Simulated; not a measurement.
# A series of single points on TiB$_{2}$

System: TiB$_{2}$ (P6/mmm, 3 atoms in the cell).
Method: Kohn-Sham DFT of a periodic cell, LDA, built-in PAW, no spin polarisation.

The 6 runs differ only in the geometry, by an even scaling of the cell at fixed fractional positions. The structure derives from an entry of the Crystallography Open Database.

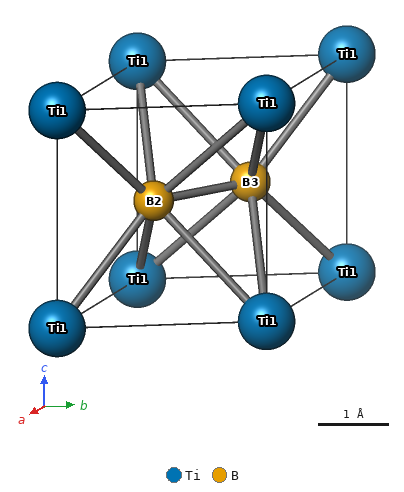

Figure 1. The structure of run 4 (ball-and-stick view of the cell of the calculation, seen slightly off an axis; atoms are numbered from 1 in the order of the input).

### Input of run 4
```yaml
crystal:
  lattice:
    - [3.0492615118, 0.0, 0.0]
    - [-1.5246307559, 2.640737932, 0.0]
    - [0.0, 0.0, 3.2497807555]
  atoms:
    - { symbol: Ti, position: [0.0, 0.0, 0.0] }
    - { symbol: B, position: [0.6666666667, 0.3333333333, 0.5] }
    - { symbol: B, position: [0.3333333333, 0.6666666667, 0.5] }
hamiltonian:
  xc: lda
  pseudopotentials: { kind: paw }
kpoints:
  mp_grid: { grid: [10, 10, 8] }
scf:
  occupations: { method: fermi_dirac, width: 0.05 }
output:
  forces: true
  stress: true
  eigenvalues: true
```

Command:
```bash
dft run input.yaml --threads 2 --pin off --max-ram 5632MiB --backend cpu --events-out ev --progress --plain --runs-dir out
```

Lattice vectors (Å) and fractional positions of run 4:
```
   3.049262    0.000000    0.000000
  -1.524631    2.640738    0.000000
   0.000000    0.000000    3.249781
Ti  0.000000  0.000000  0.000000
B   0.666667  0.333333  0.500000
B   0.333333  0.666667  0.500000
```

Run 5 differs from it as follows:
```diff
-    - [3.0492615118, 0.0, 0.0]
-    - [-1.5246307559, 2.640737932, 0.0]
-    - [0.0, 0.0, 3.2497807555]
+    - [3.0690624661, 0.0, 0.0]
+    - [-1.534531233, 2.6578860614, 0.0]
+    - [0.0, 0.0, 3.2708838193]
```

### Results, with one run withheld

```tsv
run	volume per atom (Å³)	free energy per atom, from the lowest run given (meV)	pressure (GPa)
1	8.039	2.44	5.38
2	8.210	0.00	−0.71
3	8.552	13.07	−11.18
4	8.723	27.45	−15.68
5	8.894	?	?
6	9.065	69.46	−23.42
```

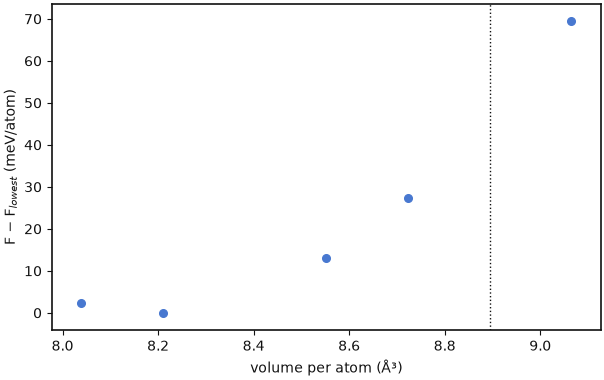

Figure 2. Free energy per atom of the runs given; the dotted line marks run 5.

Fit the runs given and predict run 5.

A cubic polynomial in V^(−2/3) (the Birch–Murnaghan form), fitted to the 5 runs given, misses them by under 0.01 meV per atom. With x = V^(−2/3) − 0.24001 Å⁻², it reads F = 9.9599 − 3270.5 x + 2.6764e+05 x² − 68457 x³ (meV per atom). At run 5 it gives 46.39 meV per atom, and the run itself gives 46.39. The slope of the fit gives a pressure −dF/dV of −19.75 GPa there, and the run prints −19.74 GPa. The fit has its minimum at 8.189 Å³ per atom, where V d²F/dV² gives 281 GPa. Cell shape and fractional positions are held, so this is the stiffness under even scaling; the relaxed bulk modulus wasn't computed.

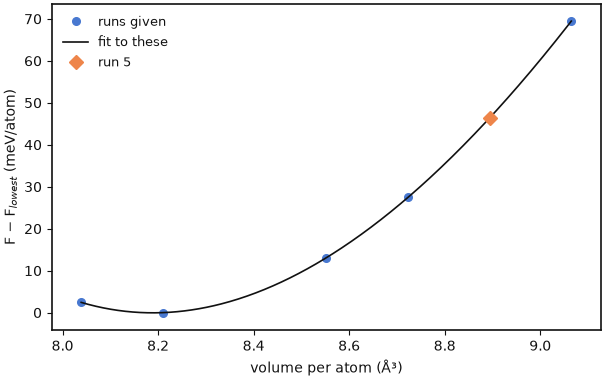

Figure 3. The fit and the withheld run.

### Output, shortened to warnings, some set-up lines, iterations and results (run 5)
```
Basis set: ecut = 420 eV, 551 PW (Γ)
Symmetry: 24 space group operations
k-points: 70 of 800
Initial density: superposition of atomic densities (neutral atoms: chi_scale 0, normalization atom), corrected by the library's trained network
[...]
SCF iter   1: F=—  HF=-2753.157774 eV  |F-HF|=—  |Δ(HF+E_count)|=         —  Δρ=5.60e-3  dr2=4.26e-3  ethr=1.77e-3  ⟨swp⟩=4.3  Hψ=4311  notcnv=0
SCF iter   2: F=—  HF=-2753.156653 eV  |F-HF|=—  |Δ(HF+E_count)|=   1.12e-3  Δρ=3.00e-3  dr2=1.77e-3  ethr=2.36e-5  ⟨swp⟩=2.4  Hψ=1919  notcnv=0
SCF iter   3: F=—  HF=-2753.156218 eV  |F-HF|=—  |Δ(HF+E_count)|=   4.34e-4  Δρ=4.03e-4  dr2=2.95e-5  ethr=9.81e-6  ⟨swp⟩=2.1  Hψ=1265  notcnv=0
SCF iter   4: F=—  HF=-2753.156213 eV  |F-HF|=—  |Δ(HF+E_count)|=   5.16e-6  Δρ=3.83e-5  dr2=2.85e-7  ethr=1.64e-7  ⟨swp⟩=1.6  Hψ=1062  notcnv=0
SCF iter   5: F=-2753.156213 eV  HF=-2753.156213 eV  |F-HF|=5.48e-9  |Δ(HF+E_count)|=  3.23e-11  Δρ=6.57e-6  dr2=1.05e-8  ethr=1.59e-9  ⟨swp⟩=2.5  Hψ=1438  notcnv=0
SCF iter   6: F=-2753.156213 eV  HF=-2753.156213 eV  |F-HF|=2.98e-10  |Δ(HF+E_count)|=   1.75e-9  Δρ=1.87e-6  dr2=6.13e-10  ethr=5.85e-11  ⟨swp⟩=1.9  Hψ=2810  notcnv=0
SCF 1 converged in 6 iterations: F = -2753.156213 eV  dr2 = 6.13e-10
SCF converged after 6 iterations
Free energy (F): -2753.156213 eV
Harris-Foulkes:  -2753.156213 eV  (|F-HF|=2.98e-10)
Internal energy: -2753.149768 eV  (E = F + TS)
E sigma→0 (E₀):  -2753.152990 eV
Entropy (-TS):   -0.006446 eV (-2.149 meV/atom)
Fermi energy:    14.179888 eV
--- Per-component energies (eV) ---
  E_band       = -106.393735
  E_kinetic    = 372.826816
  E_local      = -815.856368  (includes V_loc(G=0)·N_el)
  E_nonlocal   = 33.633808
  E_hartree    = 340.566883
  E_xc         = -162.987756
  E_vxc        = -200.871500  (∫ρ·V_xc dr)
  E_paw        = -1143.702236  (= ΣΔE_a)
  E_vpaw       = -177.259577  (= ΣTr[D̂ρ^β])
  E_aug_tail   = 0.000087  (compensation charges beyond the density's cutoff)
  E_ewald      = -1378.048621
  E_core_change = 0.417619  (= ΣΔE_core)
  E_smearing   = -0.006446  (= −TS)
  E_closure    = -0.000000  (closes the sum)
  Σ components = -2753.156213   (vs F -2753.156213, Δ=0.00e0)
--- Forces (eV/Å), atoms counted from 1 ---
  atom   1  Ti     0.00000000     0.00000000     0.00000000
  atom   2  B      0.00000000     0.00000000     0.00000000
  atom   3  B      0.00000000    -0.00000000     0.00000000
  max |Σ_I F_I| component: 1.30e-16 eV/Å
--- Stress (GPa, compression-positive) ---
      -20.076656       0.000000       0.000000
        0.000000     -20.076656       0.000000
        0.000000       0.000000     -19.078480
  P = ⅓ Tr σ = -19.7439 GPa (-197.439 kbar)
```

Run times: 6 timed runs behind this (LDA single point; inputs of 3 atoms) needed 1 to 1.5 s of wall time each (median 1.1 s), on 2 threads of Intel Xeon at 2.7 GHz. The hosts were shared, so the times are rough. The program was a development build.
